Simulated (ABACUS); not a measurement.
## Single-point calculation at one volume of an equation of state of BN (part 2 of 2)

Continued. System: BN (Pnma, 8 atoms in the cell). Method: Kohn-Sham DFT of a periodic cell, LDA, PseudoDojo NC SR 0.4.1 LDA stringent, no spin polarisation (ABACUS 3.10.1); cutoff 1142.88 eV, 5×8×5 k-mesh, fermi-dirac of 0.05 eV. The structure derives from a Materials Project entry. It belongs to a series of runs on one base structure; here: volume scaled by 0.98.

Geometry of the input (Å; fractional positions):
```
4.8473  0.0000  0.0000
0.0000  2.5741  0.0000
0.0000  0.0000  4.2632
N  0.3211  0.7500  0.1065
N  0.6789  0.2500  0.8935
N  0.1789  0.2500  0.6065
N  0.8211  0.7500  0.3935
B  0.3404  0.2500  0.9071
B  0.1596  0.7500  0.4071
B  0.8404  0.2500  0.5929
B  0.6596  0.7500  0.0929
```

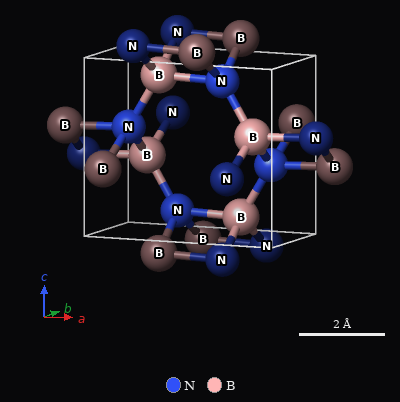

**Figure 1.** The structure (ball-and-stick view of the cell of the calculation, seen slightly off an axis; neighbours outside the cell are drawn fainter). An atom can appear more than once, as a periodic image.

**The program's output, continued**
```
 Make real space PAO into reciprocal space.
       max mesh points in Pseudopotential = 701
     dq(describe PAO in reciprocal space) = 0.01
                                    max q = 1104

 number of pseudo atomic orbitals for N is 2
WARNING: norm of atomic wavefunction # 1 of atomic type N is 0.999999, renormalized
WARNING: norm of atomic wavefunction # 2 of atomic type N is 0.999911, renormalized

 number of pseudo atomic orbitals for B is 2
WARNING: norm of atomic wavefunction # 1 of atomic type B is 0.999863, renormalized
WARNING: norm of atomic wavefunction # 2 of atomic type B is 0.997606, renormalized

 -------------------------------------------
 SELF-CONSISTENT
 -------------------------------------------
                                 init_chg = atomic

 PW ALGORITHM --------------- ION=   1  ELEC=   1--------------------------------

 Density error is 1.05418300703
                          Error Threshold = 0.01
----------------------------------------------------------
     Energy           Rydberg                 eV
----------------------------------------------------------
 E_KohnSham     -106.9708689334      -1455.4133375060
 E_Harris       -101.1411748872      -1376.0962808803
 E_Fermi        0.7426591600         10.1043962483
----------------------------------------------------------

 PW ALGORITHM --------------- ION=   1  ELEC=   2--------------------------------

 Density error is 0.251239075657
                          Error Threshold = 0.00329432189697
----------------------------------------------------------
     Energy           Rydberg                 eV
----------------------------------------------------------
 E_KohnSham     -107.2084324426      -1458.6455548672
 E_Harris       -109.1979218644      -1485.7139471144
 E_Fermi        0.8332534430         11.3369947034
----------------------------------------------------------

 PW ALGORITHM --------------- ION=   1  ELEC=   3--------------------------------

 Density error is 0.00721206883529
                          Error Threshold = 0.000785122111427
----------------------------------------------------------
     Energy           Rydberg                 eV
----------------------------------------------------------
 E_KohnSham     -107.2590207266      -1459.3338437823
 E_Harris       -106.8340556254      -1453.5518969538
 E_Fermi        0.8227249993         11.1937478772
----------------------------------------------------------

 PW ALGORITHM --------------- ION=   1  ELEC=   4--------------------------------

 Density error is 0.000816049468718
                          Error Threshold = 2.25377151103e-05
----------------------------------------------------------
     Energy           Rydberg                 eV
----------------------------------------------------------
 E_KohnSham     -107.2610661893      -1459.3616737294
 E_Harris       -107.2095897471      -1458.6613008024
 E_Fermi        0.8316455665         11.3151184202
----------------------------------------------------------

 PW ALGORITHM --------------- ION=   1  ELEC=   5--------------------------------

 Density error is 1.84228702187e-05
                          Error Threshold = 2.55015458974e-06
----------------------------------------------------------
     Energy           Rydberg                 eV
----------------------------------------------------------
 E_KohnSham     -107.2612254527      -1459.3638406189
 E_Harris       -107.2434957747      -1459.1226159750
 E_Fermi        0.8305330405         11.2999817275
----------------------------------------------------------

 PW ALGORITHM --------------- ION=   1  ELEC=   6--------------------------------

 Density error is 1.07902732716e-06
                          Error Threshold = 5.75714694335e-08
----------------------------------------------------------
     Energy           Rydberg                 eV
----------------------------------------------------------
 E_KohnSham     -107.2612306122      -1459.3639108182
 E_Harris       -107.2659046202      -1459.4275039596
 E_Fermi        0.8310403411         11.3068839072
----------------------------------------------------------

 PW ALGORITHM --------------- ION=   1  ELEC=   7--------------------------------

 Density error is 1.38847902895e-07
                          Error Threshold = 3.37196039737e-09
----------------------------------------------------------
     Energy           Rydberg                 eV
----------------------------------------------------------
 E_KohnSham     -107.2612307768      -1459.3639130570
 E_Harris       -107.2624870326      -1459.3810052942
 E_Fermi        0.8309601138         11.3057923588
----------------------------------------------------------

 PW ALGORITHM --------------- ION=   1  ELEC=   8--------------------------------

 Density error is 2.93423678986e-09
                          Error Threshold = 4.33899696547e-10
----------------------------------------------------------
     Energy           Rydberg                 eV
----------------------------------------------------------
 E_KohnSham     -107.2612308070      -1459.3639134688
 E_KS(sigma->0) -107.2612308070      -1459.3639134688
 E_Harris       -107.2608959954      -1459.3593581224
 E_band         2.9606919290         40.2822802572
 E_one_elec     1.2481093629         16.9813990625
 E_Hartree      20.6465118110        280.9102044536
 E_xc           -34.7403641868       -472.6669035354
 E_Ewald        -94.4154877941       -1284.5886134495
 E_entropy(-TS) 0.0000000000         0.0000000000
 E_descf        0.0000000000         0.0000000000
 E_exx          0.0000000000         0.0000000000
 E_Fermi        0.8309562865         11.3057402851
----------------------------------------------------------

 charge density convergence is achieved
 final etot is -1459.3639135 eV
 EFERMI = 11.305740285 eV

 STATE ENERGY(eV) AND OCCUPATIONS    NSPIN == 1
 1/12 kpoint (Cartesian) = 0.0000 0.0000 0.0000 (4675 pws)
       1       -10.7400      0.0100000
       2       -8.11015      0.0100000
       3       -7.01770      0.0100000
       4       -5.22880      0.0100000
       5      0.0512238      0.0100000
       6       0.682169      0.0100000
       7        1.45558      0.0100000
       8        1.86603      0.0100000
       9        3.73669      0.0100000
      10        4.29170      0.0100000
      11        6.23176      0.0100000
      12        6.42436      0.0100000
      13        7.92957      0.0100000
      14        8.57298      0.0100000
      15        8.69965      0.0100000
      16        8.90554      0.0100000
      17        15.5039    3.43278e-39
      18        16.1472    8.85810e-45
      19        17.0939    5.30774e-53
      20        17.1654    1.26884e-53

 2/12 kpoint (Cartesian) = 0.041260 0.0000 0.0000 (4653 pws)
       1       -10.5901      0.0200000
       2       -8.66029      0.0200000
       3       -6.53775      0.0200000
       4       -5.27409      0.0200000
       5     -0.0756932      0.0200000
       6      0.0239156      0.0200000
       7        2.00722      0.0200000
       8        2.32722      0.0200000
       9        3.86305      0.0200000
      10        4.90057      0.0200000
      11        5.52269      0.0200000
      12        7.13183      0.0200000
      13        7.57392      0.0200000
      14        7.67645      0.0200000
      15        8.78149      0.0200000
      16        8.80178      0.0200000
      17        15.1127    1.71576e-35
      18        15.8162    1.33029e-41
      19        16.6587    6.38828e-49
      20        17.9227    6.70783e-60

 3/12 kpoint (Cartesian) = 0.082520 0.0000 0.0000 (4666 pws)
       1       -10.1534      0.0200000
       2       -9.47488      0.0200000
       3       -5.90471      0.0200000
       4       -5.47108      0.0200000
       5      -0.450940      0.0200000
       6      -0.399140      0.0200000
       7        2.74088      0.0200000
       8        3.15007      0.0200000
       9        4.23025      0.0200000
      10        4.80280      0.0200000
      11        5.83418      0.0200000
      12        6.31547      0.0200000
      13        7.41423      0.0200000
      14        7.84874      0.0200000
      15        8.16787      0.0200000
      16        8.41824      0.0200000
      17        14.7846    1.21364e-32
      18        15.1517    7.86730e-36
      19        16.9574    1.62645e-51
      20        17.6389    1.95946e-57

 4/12 kpoint (Cartesian) = 0.0000 0.048561 0.0000 (4640 pws)
       1       -10.4955      0.0200000
       2       -7.89762      0.0200000
       3       -6.83641      0.0200000
       4       -5.14143      0.0200000
       5       0.227119      0.0200000
       6       0.692663      0.0200000
       7        1.63638      0.0200000
       8        2.08130      0.0200000
       9        2.90406      0.0200000
      10        4.05639      0.0200000
      11        5.36050      0.0200000
      12        5.56017      0.0200000
      13        7.71922      0.0200000
      14        7.80123      0.0200000
      15        8.35841      0.0200000
      16        8.78206      0.0200000
      17        15.9332    1.28080e-42
      18        16.9626    1.46535e-51
      19        17.2536    4.35173e-54
      20        17.9890    1.78085e-60

 5/12 kpoint (Cartesian) = 0.041260 0.048561 0.0000 (4657 pws)
       1       -10.3470      0.0400000
       2       -8.43959      0.0400000
       3       -6.37153      0.0400000
       4       -5.18285      0.0400000
       5       0.101021      0.0400000
       6       0.175673      0.0400000
       7        2.20902      0.0400000
       8        2.22886      0.0400000
       9        3.17070      0.0400000
      10        4.11887      0.0400000
      11        5.21499      0.0400000
      12        6.25333      0.0400000
      13        7.47218      0.0400000
      14        7.48738      0.0400000
      15        7.76637      0.0400000
      16        8.73404      0.0400000
      17        15.2718    1.42450e-36
      18        16.6958    6.08781e-49
      19        17.3054    3.08851e-54
      20        18.0776    6.05413e-61

 6/12 kpoint (Cartesian) = 0.082520 0.048561 0.0000 (4669 pws)
       1       -9.91447      0.0400000
       2       -9.24343      0.0400000
       3       -5.76806      0.0400000
       4       -5.36365      0.0400000
       5      -0.252230      0.0400000
       6      -0.205893      0.0400000
       7        2.84061      0.0400000
       8        2.94921      0.0400000
       9        3.58505      0.0400000
      10        3.61712      0.0400000
      11        5.98355      0.0400000
      12        6.38923      0.0400000
      13        6.97053      0.0400000
      14        7.21340      0.0400000
      15        7.36966      0.0400000
      16        8.10848      0.0400000
      17        14.9318    1.27818e-33
      18        15.5490    5.56654e-39
      19        17.5553    2.08452e-56
      20        17.7796    2.34825e-58

[... levels at 6 further k points ...]

------------------------------------------------------------------------------------------
 TOTAL-FORCE (eV/Angstrom)
------------------------------------------------------------------------------------------
                        N1         0.0300333517         0.0000000000         0.0458186522
                        N2        -0.0300333517         0.0000000000        -0.0458186522
                        N3        -0.0300333517         0.0000000000         0.0458186522
                        N4         0.0300333517         0.0000000000        -0.0458186522
                        B1        -0.0153513340         0.0000000000        -0.0075191012
                        B2         0.0153513340         0.0000000000        -0.0075191012
                        B3        -0.0153513340         0.0000000000         0.0075191012
                        B4         0.0153513340         0.0000000000         0.0075191012
------------------------------------------------------------------------------------------

----------------------------------------------------------------
 TOTAL-STRESS (KBAR)
----------------------------------------------------------------
       -46.6755775113         0.0000000000         0.0000000000
         0.0000000000       -46.2216564215         0.0000000000
         0.0000000000        -0.0000000000       -41.2404085090
----------------------------------------------------------------
 TOTAL-PRESSURE: -44.712547 KBAR

 --------------------------------------------
 !FINAL_ETOT_IS -1459.3639134688273771 eV
 --------------------------------------------
```

**Standard output**
```
ABACUS v3.10.1

               Atomic-orbital Based Ab-initio Computation at UStc

 dft_functional readin is: pz
 dft_functional in pseudopot file is: SLAPWNOGXNOGC
 Please make sure this is what you need
 dft_functional readin is: pz
 dft_functional in pseudopot file is: SLAPWNOGXNOGC
 Please make sure this is what you need
 UNIFORM GRID DIM        : 54 * 30 * 48
 UNIFORM GRID DIM(BIG)   : 54 * 30 * 48
 ---------------------------------------------------------
 Self-consistent calculations for electrons
 ---------------------------------------------------------
 SPIN    KPOINTS         PROCESSORS  THREADS
 1       45              4           4
 ---------------------------------------------------------
 Use plane wave basis
 ---------------------------------------------------------
 ELEMENT NATOM       XC
 N       4
 B       4
 ---------------------------------------------------------
 Initial plane wave basis and FFT box
 ---------------------------------------------------------
 -------------------------------------------
 SELF-CONSISTENT :
 -------------------------------------------
 START CHARGE      : atomic
 ITER       ETOT/eV          EDIFF/eV         DRHO     TIME/s
 DA1     -1.45541334e+03   0.00000000e+00   1.0542e+00   1.89
 DA2     -1.45864555e+03  -3.23221736e+00   2.5124e-01   1.40
 DA3     -1.45933384e+03  -6.88288915e-01   7.2121e-03   1.29
 DA4     -1.45936167e+03  -2.78299472e-02   8.1605e-04   1.79
 DA5     -1.45936384e+03  -2.16688952e-03   1.8423e-05   1.41
 DA6     -1.45936391e+03  -7.01992876e-05   1.0790e-06   1.46
 DA7     -1.45936391e+03  -2.23881396e-06   1.3885e-07   1.60
 DA8     -1.45936391e+03  -4.11782629e-07   2.9342e-09   1.48
----------------------------------------------------------------
 TOTAL-STRESS (KBAR)
----------------------------------------------------------------
       -46.6755775113         0.0000000000         0.0000000000
         0.0000000000       -46.2216564215         0.0000000000
         0.0000000000        -0.0000000000       -41.2404085090
----------------------------------------------------------------
 TOTAL-PRESSURE: -44.712547 KBAR
```

**Key numbers**

```tsv
quantity	value
outcome	converged
space group (tolerance 0.01 Å)	Pnma (62)
electrons treated	32
free energy	−1459.3639 eV
Fermi energy	11.306 eV
gap on the k-point mesh	5.66 eV
pressure	−4.47 GPa
largest force (length of the vector)	0.055 eV/Å
wall time	15 s (CPU time 56 s)
peak memory	0.44 GiB
```

Hardware used: 4 MPI ranks of Intel Xeon 6975P-C (Granite Rapids). The host was shared with other jobs.
